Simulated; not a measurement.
**Two runs on Ta**

System: Ta (1 atom in the cell).
Method of the first run: DFT PBE, scalar-relativistic, plane waves, PAW, no spin polarisation.

The structure derives from an entry of the Crystallography Open Database. Text and figures count atoms from 1; the logs count them from 0 in places.

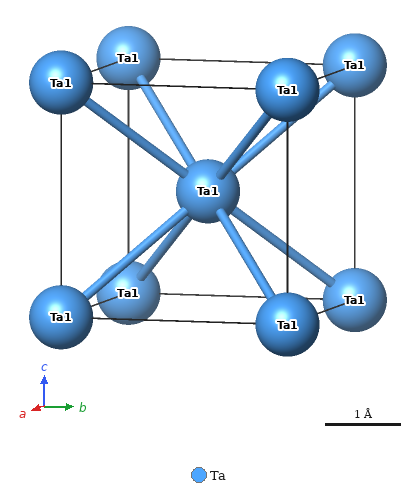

Figure 1. The structure (ball-and-stick view of the cell 2 times as large as that of the calculation, set on its symmetry axes, seen slightly off an axis; atoms are numbered from 1 in the order of the input).

Input, the first run:
```yaml
crystal:
  lattice:
    - [-1.5901714585, 1.5901714585, 1.5901714585]
    - [1.5901714585, -1.5901714585, 1.5901714585]
    - [1.5901714585, 1.5901714585, -1.5901714585]
  atoms:
    - { symbol: Ta, position: [0.0, 0.0, 0.0] }
basis:
  ecutwfc: 420
kpoints:
  mp_grid: { grid: [18, 18, 18] }
hamiltonian:
  xc: pbe
scf:
  occupations: { method: gaussian, width: 0.1 }
output:
  forces: true
  stress: true
  eigenvalues: true
```

Command:
```bash
dft run input.yaml --threads 1 --pin off --max-ram 2560MiB --backend cpu --events-out ev --progress --plain --runs-dir out
```

Hardware: 1 thread of Intel Xeon (Granite Rapids), 64 GiB of memory available, shared host.

Output, shortened to warnings, some set-up lines, iterations and results (the first run):
```
Basis set: ecut = 420 eV, 321 PW (Γ), exchange–correlation on 40×40×40 points (8 copies of the dense FFT grid, shifted against one another)
Symmetry: 48 space group operations
k-points: 195 of 5832
Initial density: superposition of atomic densities (neutral atoms: chi_scale 0, normalization atom), corrected by the library's trained network
[...]
SCF iter   1: F=—  HF=-9932.058972 eV  |F-HF|=—  |Δ(HF+E_count)|=         —  Δρ=2.78e-3  dr2=6.64e-4  ethr=1.77e-3  ⟨swp⟩=5.2  Hψ=12066  notcnv=0
SCF iter   2: F=—  HF=-9932.058449 eV  |F-HF|=—  |Δ(HF+E_count)|=   5.24e-4  Δρ=1.07e-3  dr2=5.13e-5  ethr=5.11e-6  ⟨swp⟩=2.3  Hψ=4577  notcnv=0
SCF iter   3: F=—  HF=-9932.058483 eV  |F-HF|=—  |Δ(HF+E_count)|=   3.39e-5  Δρ=2.88e-4  dr2=2.79e-6  ethr=3.94e-7  ⟨swp⟩=2.4  Hψ=2953  notcnv=0
SCF iter   4: F=-9932.058487 eV  HF=-9932.058487 eV  |F-HF|=4.19e-8  |Δ(HF+E_count)|=   3.99e-6  Δρ=3.35e-5  dr2=6.63e-8  ethr=2.15e-8  ⟨swp⟩=2.4  Hψ=3239  notcnv=0
SCF iter   5: F=-9932.058487 eV  HF=-9932.058487 eV  |F-HF|=2.01e-9  |Δ(HF+E_count)|=   2.68e-8  Δρ=1.01e-5  dr2=5.05e-9  ethr=5.10e-10  ⟨swp⟩=2.1  Hψ=3360  notcnv=0
SCF iter   6: F=-9932.058487 eV  HF=-9932.058487 eV  |F-HF|=1.09e-11  |Δ(HF+E_count)|=   1.46e-9  Δρ=4.73e-7  dr2=1.07e-11  ethr=3.89e-11  ⟨swp⟩=2.1  Hψ=7180  notcnv=0
SCF 1 converged in 6 iterations: F = -9932.058487 eV  dr2 = 1.07e-11
SCF converged after 6 iterations
Free energy (F): -9932.058487 eV
Harris-Foulkes:  -9932.058487 eV  (|F-HF|=1.09e-11)
Internal energy: -9932.052517 eV  (E = F + TS)
E sigma→0 (E₀):  -9932.055502 eV
Entropy (-TS):   -0.005969 eV (-5.969 meV/atom)
Fermi energy:    21.143750 eV
--- Per-component energies (eV) ---
  E_band       = -69.636019
  E_kinetic    = 370.883894
  E_local      = -482.104469  (includes V_loc(G=0)·N_el)
  E_nonlocal   = 16.363240
  E_hartree    = 172.796335
  E_xc         = -220.123921
  E_vxc        = -206.270986  (∫ρ·V_xc dr)
  E_paw        = -8397.530408  (= ΣΔE_a)
  E_vpaw       = -114.100585  (= ΣTr[D̂ρ^β])
  E_aug_tail   = 0.000166  (compensation charges beyond the density's cutoff)
  E_ewald      = -1392.337354
  E_smearing   = -0.005969  (= −TS)
  E_closure    = 0.000000  (closes the sum)
  Σ components = -9932.058487   (vs F -9932.058487, Δ=0.00e0)
--- Forces (eV/Å), atoms counted from 1 ---
  atom   1  Ta     0.00000000    -0.00000000     0.00000000
  max |Σ_I F_I| component: 6.78e-32 eV/Å
--- Stress (GPa, compression-positive) ---
       31.908668       0.000000       0.000000
        0.000000      31.908668       0.000000
        0.000000       0.000000      31.908668
  P = ⅓ Tr σ = 31.9087 GPa (319.087 kbar)
```

For the second run the input was changed thus:
```diff
-  occupations: { method: gaussian, width: 0.1 }
+  occupations: { method: cold, width: 0.05 }
+  mixing: { algorithm: anderson, beta: 0.05 }
```

What does this change do to the results?

The total energy of the second run is 0.33 meV per atom higher, which comes with the changed settings and measures no stability. The pressure goes from 31.91 to 32.12 GPa. The SCF takes 7 iterations against 6.

Output, shortened to warnings, some set-up lines, iterations and results (the second run):
```
Basis set: ecut = 420 eV, 321 PW (Γ), exchange–correlation on 40×40×40 points (8 copies of the dense FFT grid, shifted against one another)
Symmetry: 48 space group operations
k-points: 195 of 5832
Initial density: superposition of atomic densities (neutral atoms: chi_scale 0, normalization atom), corrected by the library's trained network
[...]
SCF iter   1: F=—  HF=-9932.055572 eV  |F-HF|=—  |Δ(HF+E_count)|=         —  Δρ=2.65e-3  dr2=5.61e-4  ethr=1.77e-3  ⟨swp⟩=5.9  Hψ=12397  notcnv=0
SCF iter   2: F=—  HF=-9932.055196 eV  |F-HF|=—  |Δ(HF+E_count)|=   3.76e-4  S|Δr|=    0.00e0  Δρ=2.43e-3  dr2=4.87e-4  ethr=4.32e-6  ⟨swp⟩=2.1  Hψ=4353  notcnv=0  …
SCF iter   3: F=—  HF=-9932.055127 eV  |F-HF|=—  |Δ(HF+E_count)|=   6.88e-5  S|Δr|=    0.00e0  Δρ=1.21e-3  dr2=7.31e-5  ethr=3.75e-6  ⟨swp⟩=2.6  Hψ=3012  notcnv=0  …
SCF iter   4: F=—  HF=-9932.055150 eV  |F-HF|=—  |Δ(HF+E_count)|=   2.24e-5  S|Δr|=    0.00e0  Δρ=7.04e-4  dr2=2.14e-5  ethr=5.62e-7  ⟨swp⟩=2.7  Hψ=3222  notcnv=0  …
SCF iter   5: F=—  HF=-9932.055170 eV  |F-HF|=—  |Δ(HF+E_count)|=   2.01e-5  S|Δr|=    0.00e0  Δρ=4.96e-5  dr2=4.11e-7  ethr=1.65e-7  ⟨swp⟩=1.9  Hψ=2913  notcnv=0  …
SCF iter   6: F=—  HF=-9932.055170 eV  |F-HF|=—  |Δ(HF+E_count)|=   1.06e-7  S|Δr|=    0.00e0  Δρ=4.35e-5  dr2=1.19e-7  ethr=7.69e-10  ⟨swp⟩=6.7  Hψ=10529  notcnv=0  …
SCF iter   7: F=-9932.055170 eV  HF=-9932.055170 eV  |F-HF|=9.09e-10  |Δ(HF+E_count)|=   3.85e-8  S|Δr|=    0.00e0  Δρ=5.06e-6  dr2=1.04e-9  ethr=7.69e-10  ⟨swp⟩=4.1  Hψ=6397 …
SCF 1 converged in 7 iterations: F = -9932.055170 eV  dr2 = 1.04e-9
SCF converged after 7 iterations
Stability not checked: this state was not tested for a lower state beside it, because cold or Methfessel-Paxton smearing, or corrected tetrahedra, fill the levels in a way that the test cannot read (fill_not_monotonic; see scf.lower_state_search)
Free energy (F): -9932.055170 eV
Harris-Foulkes:  -9932.055170 eV  (|F-HF|=9.09e-10)
Internal energy: -9932.055190 eV  (E = F + TS)
E sigma→0 (E₀):  -9932.055177 eV
Entropy (-TS):   0.000021 eV (0.021 meV/atom)
Fermi energy:    21.134235 eV
--- Per-component energies (eV) ---
  E_band       = -69.678890
  E_kinetic    = 370.878948
  E_local      = -482.038025  (includes V_loc(G=0)·N_el)
  E_nonlocal   = 16.339529
  E_hartree    = 172.754136
  E_xc         = -220.126954
  E_vxc        = -206.273742  (∫ρ·V_xc dr)
  E_paw        = -8397.525637  (= ΣΔE_a)
  E_vpaw       = -114.093996  (= ΣTr[D̂ρ^β])
  E_aug_tail   = 0.000166  (compensation charges beyond the density's cutoff)
  E_ewald      = -1392.337354
  E_smearing   = 0.000021  (= −TS)
  E_closure    = -0.000000  (closes the sum)
  Σ components = -9932.055170   (vs F -9932.055170, Δ=0.00e0)
--- Forces (eV/Å), atoms counted from 1 ---
  atom   1  Ta     0.00000000    -0.00000000    -0.00000000
  max |Σ_I F_I| component: 2.67e-32 eV/Å
--- Stress (GPa, compression-positive) ---
       32.115254       0.000000       0.000000
        0.000000      32.115254      -0.000000
       -0.000000      -0.000000      32.115254
  P = ⅓ Tr σ = 32.1153 GPa (321.153 kbar)
```

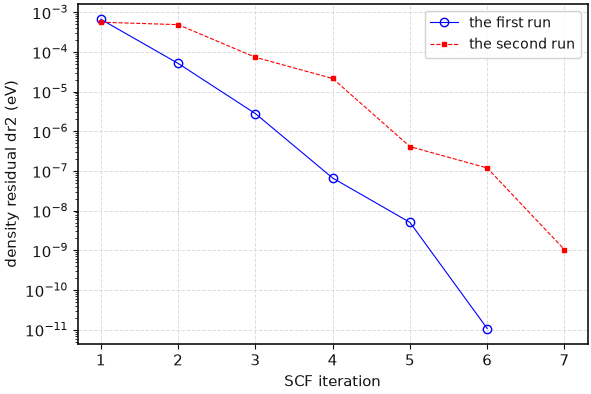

Figure 2. Convergence of the two runs: density residual dr2 against the SCF iteration. The first run takes 6 iterations in all, and the second run takes 7.

The two runs side by side:

| quantity | the first run | the second run |
| --- | --- | --- |
| outcome | converged | converged |
| free energy per atom (eV) | −9932.0585 | −9932.0552 |
| energy per atom, smearing taken to zero (eV) | −9932.0555 | −9932.0552 |
| gap on the mesh (eV) | 0.00 | 0.00 |
| pressure (GPa) | 31.91 | 32.12 |
| largest force (eV/Å) | 0.000 | 0.000 |
| SCF iterations | 6 | 7 |
| irreducible k-points | 195 | 195 |
| plane waves at Γ | 321 | 321 |
| wall time (shared host) | 1 s | 1.2 s |

For both runs: Spin–orbit coupling is left out, which matters for Ta. The cell is under a pressure of 32 GPa at this level, so it is not at its volume of zero pressure.
